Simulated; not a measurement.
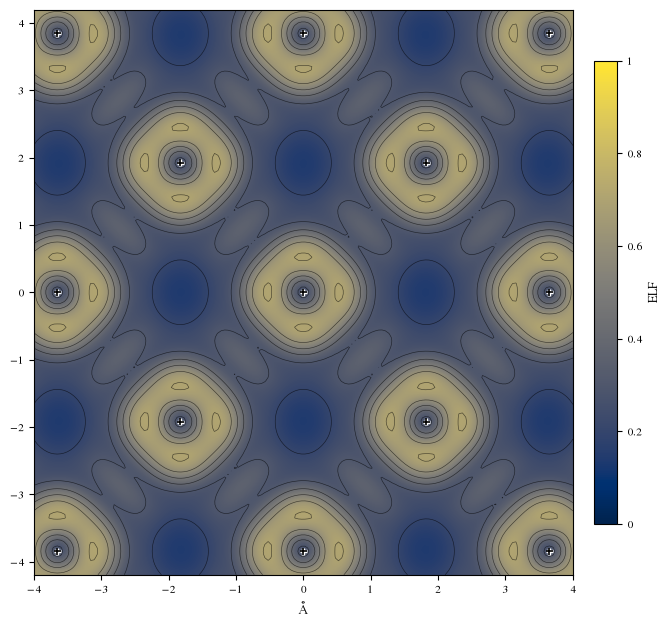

The ELF on a plane through atoms (crosses mark nuclei in the plane).

Theory: DFT r2SCAN, scalar-relativistic, plane waves, PAW.

Candidates:
A. Ta4C3, a = 4.42 Å, b = 4.42 Å, c = 4.42 Å, α = 90.00°, β = 90.00°, γ = 90.00°. Space group Pm-3m; a cell that goes back to a database of computed crystals (as listed there, or changed since), not necessarily the ambient phase.
B. Al3Cu, a = 2.78 Å, b = 2.78 Å, c = 7.51 Å, α = 90.00°, β = 90.00°, γ = 90.00°. Space group P4/mmm; a cell that goes back to a database of computed crystals (as listed there, or changed since), not necessarily the ambient phase; computed without spin polarisation.
C. Ir, a = 2.72 Å, b = 2.72 Å, c = 3.65 Å, α = 90.00°, β = 90.00°, γ = 90.00°. Space group I4/mmm; changed on purpose from its base cell (strain -0.0500 x Voigt [0, 0, 1, 0, 0, 0], atoms carried along); computed pressure about 23 GPa in this cell; computed without spin polarisation.

> Which candidate gave the map?

Candidate C: Ir on the (110) plane of the conventional cell, which holds Ir. Ir–Ir (2.65 Å): the ELF is about 0.35 at the midpoint.

Wall time of the runs: r2SCAN cell relaxation (7 atoms), 29 s on 2 threads of virtual AMD Turin (Zen 5); r2SCAN single point (2 runs), 36 to 37 s each on one thread of Arm Neoverse V1. The times give a sense of scale, and aren't a controlled comparison. The hosts were shared, and the program was a development build.
